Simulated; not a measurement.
# 1 layer of MoSe2: band edges up the ladder, part 2 of 2

Take 1 layer of MoSe2 out of the relaxed bulk and relax. Aim: the gap, band edges and levels at named points of 1 layer of MoSe2.

unnamed code; DFT PBE+D3(BJ), scalar-relativistic, plane waves, PAW. The steps go on from the part before. Steps at another level of theory say so in their titles or inputs.

### Step 6. The run at HSE06

input.yaml

```yaml
crystal:
  lattice:
    - [3.2824571542, 0.0, 0.0]
    - [-1.6412285771, 2.8426912824, 0.0]
    - [0.0, 0.0, 32.6959659625]
  atoms:
    - { symbol: Se, position: [0.3333333333, 0.6666666667, 0.4487723094] }
    - { symbol: Mo, position: [0.6666666667, 0.3333333333, 0.5] }
    - { symbol: Se, position: [0.3333333333, 0.6666666667, 0.5512276906] }
  periodic: [true, true, false]
basis:
  ecutwfc: 420
kpoints:
  mp_grid: { grid: [9, 9, 1] }
  band_path:
    path: [[0.0, 0.0, 0.0], [0.5, 0.0, 0.0], [0.3333333333, 0.3333333333, 0.0]]
    npoints: 1
hamiltonian:
  xc: hse06
scf:
  occupations: { method: fixed }
  n_extra_bands: 6
output:
  eigenvalues: true
  write_density: true
  write_potential: true
  elf: true
  volumetric_format: npy
```

Started as:

```console
$ dft run input.yaml --threads 4 --pin off --max-ram 10240MiB --backend cpu --events-out ev --progress --plain --runs-dir out
```

The program printed:

```text
Warning: RAYON_NUM_THREADS=4 ignored (pool sized by the plan → 4); use --threads N
scf.n_extra_bands = 6 over 23 filled bands (N_el = 46.0): the run solves 29 bands
Engine: dft, x86_64-unknown-linux-gnu
Pseudopotentials: kind: paw
Pseudopotential: Se, paw, valence charge 16, recommended cutoff 420 eV (normal), Se.paw
Pseudopotential: Mo, paw, valence charge 14, recommended cutoff 420 eV (normal), Mo.paw
Functional definition: HSE06
  parameter a = 0.25
  parameter omega = 0.11/bohr
  exchange = pbe_x - a*pbe_x_sr(omega) + a*exact_x_sr(omega)
  correlation = pbe_c
davidson cushion auto → on  (no smearing: the cushion is to keep the highest requested band from converging to the state above it; pin scf.eigensolver.cushion to override)
Crystal: 3 atoms, lattice volume = 305.086 Å³
Basis set: ecut = 420 eV, 6073 PW (Γ)
Bands: 29, of which v1, the nominal top of the filled ones, is band 23 counted from 1 (22 counted from 0)
Symmetry: 12 space group operations
Space group: P-6m2 (ITA 187), of the structure as read, at distance tolerance 6.7e-5 Å
k-points: 12 of 81 (time reversal used)
Non-local potential: Se, projectors of the file, l = 0: 2, l = 1: 2, l = 2: 3, l = 3: 1
Non-local potential: Mo, projectors of the file, l = 0: 3, l = 1: 2, l = 2: 2, l = 3: 1
PAW form: soft (Blöchl's): semilocal exchange-correlation on the pseudo side does not see the compensation charge
PAW frozen core: Se, regenerated for the run's functional, and the local potential with it (the file was generated under x = pbe(κ = 0.804, μ = 0.2195149727645171), c = pbe(β = 0.06672455060314922))
PAW frozen core: Mo, regenerated for the run's functional, and the local potential with it (the file was generated under x = pbe(κ = 0.804, μ = 0.2195149727645171), c = pbe(β = 0.06672455060314922))
PAW one-centre angular grid: Se, 590 points (default); XC on 64 Gauss nodes
PAW one-centre angular grid: Mo, 590 points (default); XC on 64 Gauss nodes
Initial density: superposition of atomic densities (neutral atoms: chi_scale 0, normalization atom), corrected by the library's trained network
Initial wavefunctions: pseudopotential atomic-orbital guess
Functional: x = pbe(κ = 0.804, μ = 0.2195149727645171), c = pbe(β = 0.06672455060314922), warm-up for x = pbe(κ = 0.804, μ = 0.2195149727645171) + 0.25 (exact − pbe) at short range (hse, ω = 0.20786987370883472 Å⁻¹), c = pbe(β = 0.06672455060314922); HSE06 as pw.x's `hse` composes it (authors' and Libxc's form: `xc: wpbeh`)
SCF iter   1: F=—  HF=-15896.208453 eV  |F-HF|=—  |Δ(HF+E_count)|=         —  Δρ=2.35e-3  dr2=8.02e-3  ethr=1.77e-3  ⟨swp⟩=16.2  Hψ=1733  notcnv=3
preconditioner: auto → none  [insulator: Δε(μ)=1.569 eV  Ē_g=8.968 eV  n_scr=20 (ndim 8)  ℏωp=9.0 eV  f_vac=0.781]
SCF iter   2: F=—  HF=-15896.218038 eV  |F-HF|=—  |Δ(HF+E_count)|=   9.58e-3  Δρ=2.04e-3  dr2=3.26e-2  ethr=1.74e-5  ⟨swp⟩=5.7  Hψ=1105  notcnv=0  defer=14
SCF iter   3: F=—  HF=-15896.215997 eV  |F-HF|=—  |Δ(HF+E_count)|=   2.04e-3  Δρ=1.26e-3  dr2=8.53e-3  ethr=1.74e-5  ⟨swp⟩=4.7  Hψ=1006  notcnv=0  defer=1
SCF iter   4: F=—  HF=-15896.216303 eV  |F-HF|=—  |Δ(HF+E_count)|=   3.06e-4  Δρ=4.71e-4  dr2=8.97e-4  ethr=1.74e-5  ⟨swp⟩=3.2  Hψ=793  notcnv=0  defer=15
iter 5 solved again at ethr=2.34e-8 eV; its pass at ethr=1.95e-6 eV (dr2=1.08e-5 eV) is discarded
SCF iter   5: F=-15896.216516 eV  HF=-15896.216507 eV  |F-HF|=9.62e-6  |Δ(HF+E_count)|=   2.04e-4  Δρ=7.56e-5  dr2=8.96e-6  ethr=2.34e-8  ⟨swp⟩=5.0  Hψ=2166  notcnv=0  defer=17
eigensolver tolerance schedule: the retry pair's looser diagonalisation over-reported the residual by 0.20 of it (diagonalisation noise at 0.20 of the residual, at the tolerance the schedule requests for it); recorded, not acted on — ethr = c·dr2/N_el stays at c = 1.0e-1
SCF 1 stopped early in 5 iterations: F = -15896.216516 eV  dr2 = 8.96e-6
Initial density: handed on by an earlier stage of this run
Initial wavefunctions: those handed on with the density
Functional: x = pbe(κ = 0.804, μ = 0.2195149727645171) + 0.25 (exact − pbe) at short range (hse, ω = 0.20786987370883472 Å⁻¹), c = pbe(β = 0.06672455060314922); HSE06 as pw.x's `hse` composes it (authors' and Libxc's form: `xc: wpbeh`)
Exchange kernel: α = 0.2500, screened, ω = 0.2079 Å⁻¹, Wigner–Seitz truncation, v(0) = 1046.9284 eV·Å³, q-mesh 9×9×1, nearest image of the exchange supercell L = 29.54 Å, pair-density grid 15×15×144, without the augmentation charges, whose exchange is taken in its separable form by FFT convolution over the k-point mesh (sized by the pseudopotential files, 20×20×225 at the most), smooth part of the exact exchange by density-matrix convolution
Frozen-core exchange: fock
SCF iter   1: F=—  HF=-15901.195328 eV  |F-HF|=—  |Δ(HF+E_count)|=         —  Δρ=5.53e-3  dr2=2.20e-1  ethr=1.95e-7  ⟨swp⟩=15.2  Hψ=2161  notcnv=0
preconditioner: auto → none  [insulator: Δε(μ)=2.061 eV  Ē_g=10.277 eV  n_scr=20 (ndim 8)  ℏωp=9.0 eV  f_vac=0.781]
SCF iter   2: F=—  HF=-15901.293000 eV  |F-HF|=—  |Δ(HF+E_count)|=   9.77e-2  Δρ=9.79e-3  dr2=1.01e0  ethr=1.95e-7  ⟨swp⟩=8.3  Hψ=1896  notcnv=0  defer=10  recentre
SCF iter   3: F=—  HF=-15901.156647 eV  |F-HF|=—  |Δ(HF+E_count)|=   1.36e-1  Δρ=1.98e-3  dr2=2.01e-2  ethr=1.95e-7  ⟨swp⟩=8.2  Hψ=1820  notcnv=0  defer=2
SCF iter   4: F=—  HF=-15901.161053 eV  |F-HF|=—  |Δ(HF+E_count)|=   4.41e-3  Δρ=8.75e-4  dr2=3.43e-3  ethr=1.95e-7  ⟨swp⟩=5.5  Hψ=1402  notcnv=0  defer=1
SCF iter   5: F=—  HF=-15901.160400 eV  |F-HF|=—  |Δ(HF+E_count)|=   6.53e-4  Δρ=2.88e-4  dr2=2.84e-4  ethr=1.95e-7  ⟨swp⟩=4.5  Hψ=1225  notcnv=0  defer=1
SCF iter   6: F=—  HF=-15901.161112 eV  |F-HF|=—  |Δ(HF+E_count)|=   7.12e-4  Δρ=3.10e-4  dr2=8.28e-4  ethr=1.95e-7  ⟨swp⟩=4.4  Hψ=1043  notcnv=0
SCF iter   7: F=-15901.160988 eV  HF=-15901.160988 eV  |F-HF|=5.66e-7  |Δ(HF+E_count)|=   1.23e-4  Δρ=1.53e-5  dr2=1.33e-6  ethr=1.95e-7  ⟨swp⟩=3.8  Hψ=989  notcnv=0
SCF 2 stopped early in 7 iterations: F = -15901.160988 eV  dr2 = 1.33e-6
hybrid outer 1: dexx = +1.098e-2 eV, tail = 1.08e-4 eV
Exchange kernel: α = 0.2500, screened, ω = 0.2079 Å⁻¹, Wigner–Seitz truncation, v(0) = 1046.9284 eV·Å³, q-mesh 9×9×1, nearest image of the exchange supercell L = 29.54 Å, pair-density grid 15×15×144, without the augmentation charges, whose exchange is taken in its separable form by FFT convolution over the k-point mesh (sized by the pseudopotential files, 20×20×225 at the most), smooth part of the exact exchange by density-matrix convolution
Frozen-core exchange: fock
SCF iter   1: F=—  HF=-15901.161289 eV  |F-HF|=—  |Δ(HF+E_count)|=         —  Δρ=2.64e-5  dr2=1.64e-6  ethr=1.17e-6  ⟨swp⟩=3.0  Hψ=780  notcnv=0
preconditioner: auto → none  [insulator: Δε(μ)=2.014 eV  Ē_g=10.223 eV  n_scr=20 (ndim 8)  ℏωp=9.0 eV  f_vac=0.782]
SCF iter   2: F=—  HF=-15901.161290 eV  |F-HF|=—  |Δ(HF+E_count)|=   1.77e-6  Δρ=1.26e-5  dr2=2.90e-7  ethr=3.35e-9  ⟨swp⟩=5.2  Hψ=1351  notcnv=0  defer=2
SCF iter   3: F=—  HF=-15901.161290 eV  |F-HF|=—  |Δ(HF+E_count)|=   6.82e-8  Δρ=5.16e-6  dr2=1.09e-7  ethr=4.26e-10  ⟨swp⟩=3.0  Hψ=979  notcnv=0
SCF iter   4: F=-15901.161291 eV  HF=-15901.161291 eV  |F-HF|=7.60e-9  |Δ(HF+E_count)|=   4.47e-7  Δρ=1.97e-6  dr2=9.48e-9  ethr=5.43e-11  ⟨swp⟩=5.5  Hψ=1376  notcnv=0  defer=8
SCF 3 converged in 4 iterations: F = -15901.161291 eV  dr2 = 9.48e-9
hybrid outer 2: dexx = +6.748e-7 eV, tail = 6.34e-8 eV, Δε = 1.37e-3 eV (about 6.61e-5 eV left of the loop's levels)
the search or the solves at the SCF's close seem to have found levels that the self-consistency loop had missed (the run counts 1). By its estimate they hold under 1e-12 electrons; where the run keeps them, the occupations were computed again with them
NSCF: frozen V_eff on 3 k-points
WARN: The output density's exchange-correlation potential varies sharply where the density is thin. Do not read a vacuum level from v_tot or v_xc, or from such a field of the output density. On a cell that repeats whose density bears no net charge and no dipole along the vacuum's axis use v_es (v_loc + v_h of the components); under efield.dipole_correction with no amplitude use v_es + v_field, which holds any external_charges[].barrier, or the levels of the report's work_function block, which leave it out; under a non-zero efield.amplitude the vacuum is tilted and has no level; on a cell that repeats and bears such a dipole with no correction it is tilted too, and efield.dipole_correction with no amplitude gives each side of its ramp a level where efield: is served; in a cell that repeats whose density bears a net charge (total_charge, or a fill off its count) it is curved and has none; of a slab under crystal.periodic whose density bears no net charge use v_es, which has a level on each side, short of where the two are joined; of another it falls or rises all the way out and has none; of a slab beside external_charges read slab_vacuum_level instead, which it has where they leave it neutral. The grid or the basis barely resolves most such structure, and the values can differ between equally converged runs; as a rule a tighter scf.convergence.dr2_threshold does not remove it. Where the density itself ripples (under the LDA too) a higher basis.ecutwfc lessens it. The files hold the spikes' plane waves up to the density's cutoff. Files: v_tot_of_output_density and the like, and their columns of v_z.tsv (output.write_potential); v_xc_of_output_density and the like, and their columns of v_comp_z.tsv (output.write_potential_components). Measured: with its Gaussian average of σ = 0.25 Å subtracted twice, the exchange-correlation potential is over 0.1 eV at 664 of the grid points where the equally averaged density (valence and model cores) is under 1e-3 e/Å³, and 0.463 eV at the most among them, at an averaged density of 2.2e-5 e/Å³. The input density's (outcome.potential() and, of a run that writes arrays, v_tot and v_xc) is over 0.1 eV, so measured, at 664 points of its own thin density, 0.464 eV at the most. See output.write_potential in the manual, Limitations
hybrid SCF converged: 2 outer / 11 inner (+5 warm-up), last move |dexx| = 6.75e-7 eV, tail = 6.34e-8 eV
Stability not checked: this state was not tested for a lower state beside it, because the functional holds exact exchange (a hybrid, or Hartree-Fock), whose exchange loop this test does not read (fock_operator; see scf.lower_state_search)
Free energy (F): -15901.161291 eV
Frozen-core exchange: fock
Harris-Foulkes:  -15901.161291 eV  (|F-HF|=7.60e-9)
Internal energy: -15901.161291 eV  (E = F + TS)
E sigma→0 (E₀):  -15901.161291 eV
Fermi energy:    -5.678978 eV
--- Per-component energies (eV) ---
  E_band       = -1741.919373
  E_kinetic    = 676.039714
  E_local      = -138276.350732  (includes V_loc(G=0)·N_el)
  E_nonlocal   = -1050.873759
  E_hartree    = 68582.136000
  E_xc         = -314.876770
  E_vxc        = -339.791256  (∫ρ·V_xc dr)
  E_exx        = -178.377052  (= α·E_x^exact, valence–valence)
  E_paw        = -6923.742635  (= ΣΔE_a)
  E_vpaw       = 441.526212  (= ΣTr[D̂ρ^β])
  E_aug_tail   = -0.001146  (compensation charges beyond the density's cutoff)
  E_ewald      = 61587.466293
  E_core_change = -2.581204  (= ΣΔE_core)
  E_smearing   = -0.000000  (= −TS)
  E_closure    = 0.000000  (closes the sum)
  Σ components = -15901.161291   (vs F -15901.161291, Δ=7.28e-12)
--- Band table (eV; the first three rows and the last of 12) ---
  k-point 0: bands = ["-70.5283", "-56.9957", "-56.9957", "-56.9955", "-56.9955", "-56.9472", "-56.9472", "-56.9462", "-56.9462", "-56.9295", "-56.9273", "-43.2824", "-43.0493", "-43.0493", "-21.4486", "-20.3122", "-11.8767", "-8.1444", "-8.1444", "-7.9273", "-6.9319", "-6.9319", "-6.1177", "-2.0876", "-2.0876", "-1.8446", "-1.8446", "-0.4680", "-0.2838"]
  k-point 1: bands = ["-70.5248", "-56.9956", "-56.9955", "-56.9951", "-56.9949", "-56.9473", "-56.9473", "-56.9465", "-56.9463", "-56.9292", "-56.9270", "-43.2741", "-43.0897", "-43.0586", "-21.2572", "-20.2077", "-11.6420", "-8.6154", "-8.3891", "-7.9479", "-7.2380", "-6.8249", "-6.1817", "-2.5744", "-2.5172", "-2.1288", "-1.8117", "-0.1484", "-0.0411"]
  k-point 2: bands = ["-70.5157", "-56.9956", "-56.9954", "-56.9937", "-56.9934", "-56.9475", "-56.9474", "-56.9473", "-56.9464", "-56.9285", "-56.9262", "-43.2529", "-43.1909", "-43.0820", "-20.7302", "-19.9211", "-11.1123", "-9.6219", "-9.2685", "-7.8727", "-7.4349", "-7.1833", "-6.5459", "-3.2735", "-2.6829", "-2.5561", "-1.3041", "0.5003", "0.6433"]
  k-point 11: bands = ["-70.4940", "-56.9934", "-56.9925", "-56.9924", "-56.9924", "-56.9491", "-56.9483", "-56.9477", "-56.9468", "-56.9269", "-56.9245", "-43.2953", "-43.2722", "-43.2014", "-19.0831", "-19.0192", "-11.4165", "-10.8937", "-10.1939", "-9.5879", "-9.0964", "-8.2308", "-5.6790", "-3.6645", "-2.4699", "-1.8350", "-0.2888", "1.7082", "1.9608"]
  the weakly bound empty levels are not read free of the cell's end (exact_exchange)
```

Run time: 12 min. Hardware: 4 threads of Intel Xeon at 2.50GHz (Skylake/Cascade Lake), shared host; peak memory 6.8 GiB.

Levels at named points, in eV from the top of the last band filled by count:

| point | band 21 | band 22 | band 23 | band 24 | band 25 | band 26 |
| --- | --- | --- | --- | --- | --- | --- |
| Γ | -1.25 | -1.25 | -0.44 | 3.59 | 3.59 | 3.83 |
| M | -2.30 | -0.90 | -0.76 | 2.55 | 3.00 | 4.34 |
| K | -3.42 | -2.55 | 0.00 | 2.01 | 3.21 | 3.84 |

### Step 7. The ladder

| level | k mesh | gap (eV) | least direct gap (eV) | top at | bottom at | vacuum less top (eV) | vacuum less bottom (eV) | CPU time (s) |
| --- | --- | --- | --- | --- | --- | --- | --- | --- |
| PBE+D3(BJ) on the hybrid's mesh | 9×9×1 | 1.55 | 1.55 | K | K | 5.28 | 3.72 | 32 |
| HSE06 | 9×9×1 | 2.01 | 2.01 | K | K | 5.68 | 3.66 | 1300 |

Gaps are by band count over the mesh and the named points; a gap of 0 means that the bands overlap or touch.

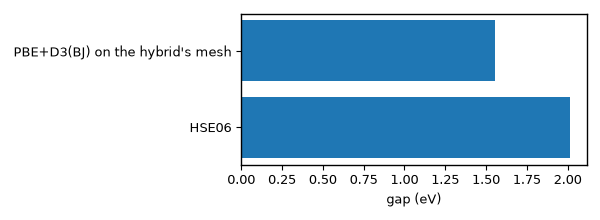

The gap at each level.

### Step 8. Summary of results

This closing draws on all 2 parts.

```
                     quantity            value
energy to take the layers out      35.4 meV/Å²
                   gap, HSE06  2.01 eV, direct
```

What this shows: At HSE06 the gap is 2.01 eV, from K to K. In a sheet, weak screening makes both the quasiparticle correction and the exciton binding large; none of these levels holds either in full.
